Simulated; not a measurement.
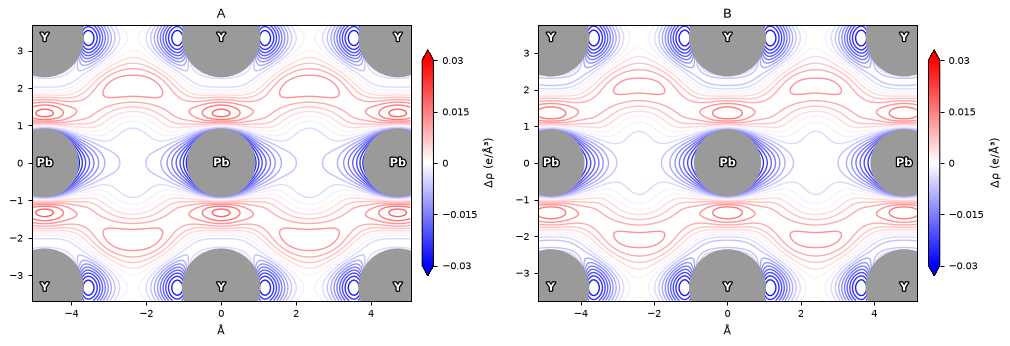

YPb$_{3}$: deformation density on the (101) plane of the conventional cell at two volumes, with the same fractional coordinates and one colour scale. Grey discs cover the cores. Panel A has 94 % of the volume of panel B.

Space group Pm-3m.

The calculation used DFT PBE, scalar-relativistic, plane waves, PAW.

> How do bonds, bonding charge and pressure respond to this change of volume?

From B to A, Pb–Y goes from 3.40 to 3.33 Å, and Δρ at its midpoint from +0.010 to +0.011 e/Å³.
The pressure is 2.9 GPa in B and 7.3 GPa in A.
The rearranged charge is 0.14 e an atom in B and 0.14 e in A.

Run times: 14 s (base cell) and 13 s (scaled cell), on 1 thread of AMD EPYC 9R45 96-Core Processor (Zen 5) (shared host).
